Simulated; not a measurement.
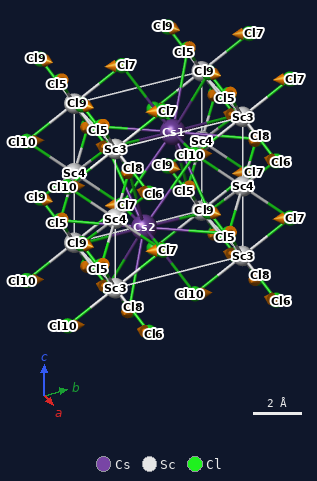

A relaxation of solid CsScCl3 (built on the database type). The starting structure is drawn; orange arrows show the displacements (the part carried along by the change of the cell is left out), magnified 50 times.

Style: ball-and-stick. Shown: the cell of the calculation, slightly off an axis.

Case: structure reported for this formula (P6_3/mmc, No. 194).

Computed with an electronic-structure code, DFT PBE, scalar-relativistic, plane waves, PAW. (plane-wave cutoff 420 eV; k-point mesh 6 × 6 × 6; occupations gaussian; smearing width 0.1 eV; no spin polarisation; cell and atoms relaxed; force threshold 0.01 eV/Å; at most 80 steps)

What did the optimiser do to the structure, and how much energy did it gain?

The energy falls by 14.5 meV per atom in 3 accepted moves (4 points after the start). The largest force component goes from 0.37 to 0.0028 eV/Å. Pressure: 2.00 GPa at the start and 0.02 GPa at the end. At 1 point the geometry stayed and the basis and grid were re-selected for the new cell (energy shift of 0.1 meV per atom at most each time). The largest moves relative to the cell, 0.015 Å, are those of Cl5, Cl6, Cl7, Cl8, Cl9 and Cl10. Cl8 goes along [1 −1 0]. Sc and Cs stay in place. The drawn cell changes as follows: a = b 7.350 → 7.657 Å (+4.2 %), c 6.045 → 5.991 Å (−0.9 %); the volume changes by +7.6 %. Some distances before and after: Cs1–Cl10 3.676 → 3.830 Å, Sc3–Cl10 2.548 → 2.597 Å, Cs1–Cl5 3.734 → 3.776 Å, Sc3–Sc4 3.022 → 2.996 Å. Among the angles between lasting bonds that change: Cs2–Cl8–Cs2 108.1° → 105.0°, Cs2–Cl8–Sc4 89.6° → 92.3°, Sc3–Cl8–Sc4 72.8° → 70.4°. The space group stays P6_3/mmc (No. 194). The run took 2.7 min on 1 thread of Arm Neoverse V1, with other jobs on the host, peak memory 0.72 GiB.
